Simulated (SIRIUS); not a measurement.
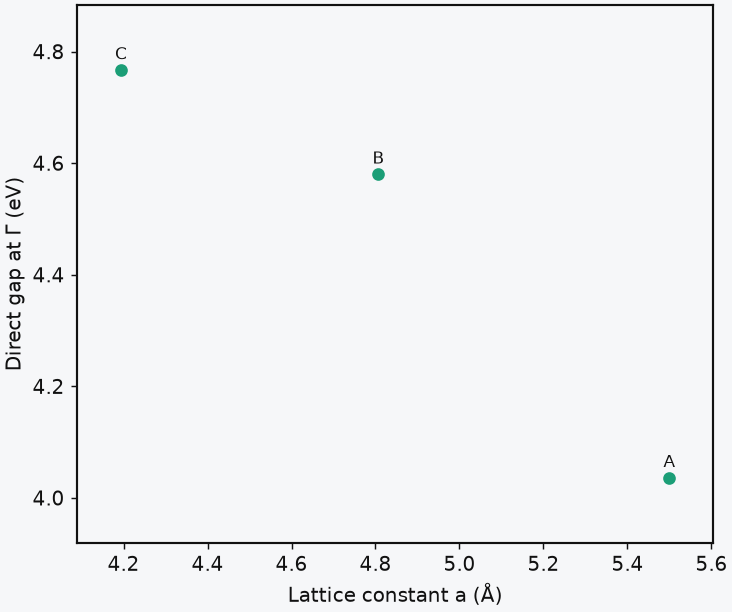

Direct gap at Γ, for three rocksalt crystals against the lattice constant, each in its database cell. All by SIRIUS LAPW with PBEsol, without spin-orbit coupling, no moments; potentials: all-electron FP-LAPW.

Which letter is which compound? They are MgO, BaO and CaO.

A is BaO; B is CaO; C is MgO.

How does the value at Γ change from Mg to Ba?

MgO 4.77, CaO 4.58 and BaO 4.04 eV: it falls at each step to the heavier element.

```
compound  a (Å)    k mesh  Γ (eV)  smallest gap found (eV)
     MgO  4.194  11×11×11    4.77                     4.77
     CaO  4.807  10×10×10    4.58                     3.56
     BaO  5.500     8×8×8    4.04                     1.86
```

LDA, GGA and most meta-GGA functionals understate gaps. MgO and CaO: the cell is a database's computed one. BaO: spin-orbit coupling is left out, which matters for Ba. The cells aren't all at rest for this functional, so they lie at different pressures. In CaO and BaO the smallest gap is indirect or lies off these points.

Run times: 3 timed runs behind this (PBEsol single point; inputs of 2 atoms) needed 63 s to 2 min of wall time each, on one thread of various AMD EPYC, Arm Neoverse and Intel Xeon processors. The hosts were shared with other jobs, which can slow a run.
